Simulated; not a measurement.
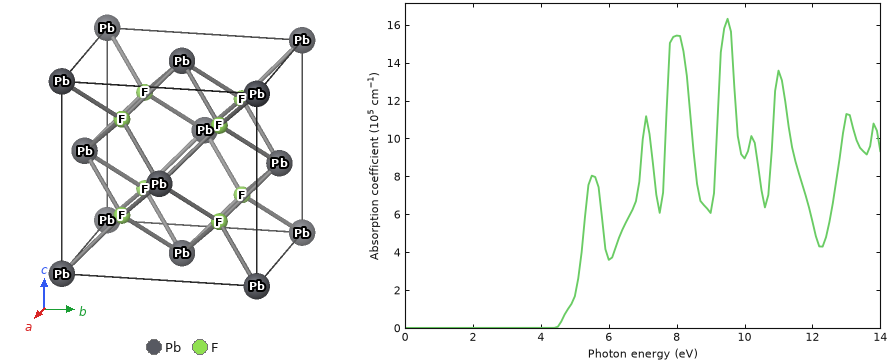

What does the plot show?

Optical absorption coefficient from interband transitions, 12×12×12 mesh, 0.1 eV broadening. The structure is drawn too. System: PbF2, space group Fm-3m (No. 225), 3 atoms in the cell. Computed with an electronic-structure code: DFT PBE+D3(BJ), scalar-relativistic, plane waves, PAW, no spin polarisation, 8×8×8 k mesh, 420 eV cutoff.

The smallest direct gap is 4.57 eV; the absorption coefficient reaches a twentieth of its peak at about 4.8 eV. The most prominent peaks of the absorption coefficient lie at 7.1 eV (11), 8.0 eV (15), 9.5 eV (16) and 11.0 eV (14), heights in 10⁵ cm⁻¹. All three diagonal components agree, so the response is isotropic. It doesn't absorb visible light: direct transitions start above 3.2 eV, in the ultraviolet.

Independent particles: no excitons or local fields. Spin-orbit coupling is left out, which matters for Pb.

The PBE+D3(BJ) single point behind this (3 atoms in its input) took 65 s (wall time) on one thread of Arm Neoverse N1, with a peak memory of 0.51 GiB. The host was shared with other jobs. The program was a development build.
